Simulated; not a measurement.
Input file:

```
crystal:
  lattice:
    - [3.0158189625, 0.0, 0.0]
    - [0.0, 3.2829658584, 0.0]
    - [0.0, 0.0, 4.713913374]
  atoms:
    - { symbol: Si, position: [0.5, 0.5, 0.8436520584] }
    - { symbol: Si, position: [0.0, 0.0, 0.1563479416] }
    - { symbol: Ni, position: [0.5, 0.5, 0.3432138754] }
    - { symbol: Ni, position: [0.0, 0.0, 0.6567861246] }
basis:
  ecutwfc: 500
kpoints:
  mp_grid: { grid: [14, 12, 10] }
hamiltonian:
  xc: r2scan
scf:
  occupations: { method: gaussian, width: 0.1 }
output:
  forces: true
  stress: true
  eigenvalues: true
  write_density: true
  write_potential: true
  elf: true
  volumetric_format: npy
relax:
  adjacent_minimum: "off"
  f_tol: 0.01
  max_steps: 30
  cell: { stress_tol: 0.1, fix: [volume] }
```

Run with:

```sh
dft run input.yaml --threads 1 --pin off --max-ram 2560MiB --backend cpu --events-out ev --progress --plain --runs-dir out
```

Below, planes, directions and counts refer to the conventional cell (a = 3.06 Å, b = 3.25 Å, c = 4.68 Å, α = 90.00°, β = 90.00°, γ = 90.00°).

The fields are those of the relaxed geometry.

Space group Pmmn; changed on purpose from its base cell (volume × 1.03, shape and atoms relaxed); computed pressure about −5 GPa in this cell; computed without spin polarisation.

All numbers below come from an electronic-structure code, DFT r2SCAN, scalar-relativistic, plane waves, PAW.

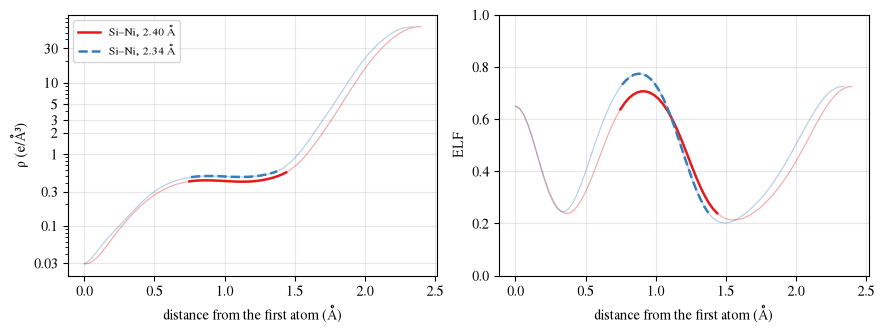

SiNi. Valence electron density and ELF along straight lines between neighbouring atoms. Thin, pale parts lie inside the atomic spheres.

Core electrons are frozen (PAW), and the valence fields are smoothed inside the atomic spheres.

**Compare the contacts.**

Si–Ni (2.40 Å): ρ is about 0.42 e/Å³ halfway; the ELF peaks at about 0.70 in the valence shell of Si, 0.9 Å from its nucleus, and is about 0.50 at the midpoint.
Si–Ni (2.34 Å): ρ is about 0.48 e/Å³ halfway; the ELF peaks at about 0.75 in the valence shell of Si, 0.9 Å from its nucleus, and is about 0.50 at the midpoint.

Run time: the r2SCAN fixed-volume relaxation behind this (4 atoms in its input) took 5.5 min (wall time) on one thread of Arm Neoverse V1, with a peak memory of 0.75 GiB. The host was shared, so the time is rough. The program was a development build.
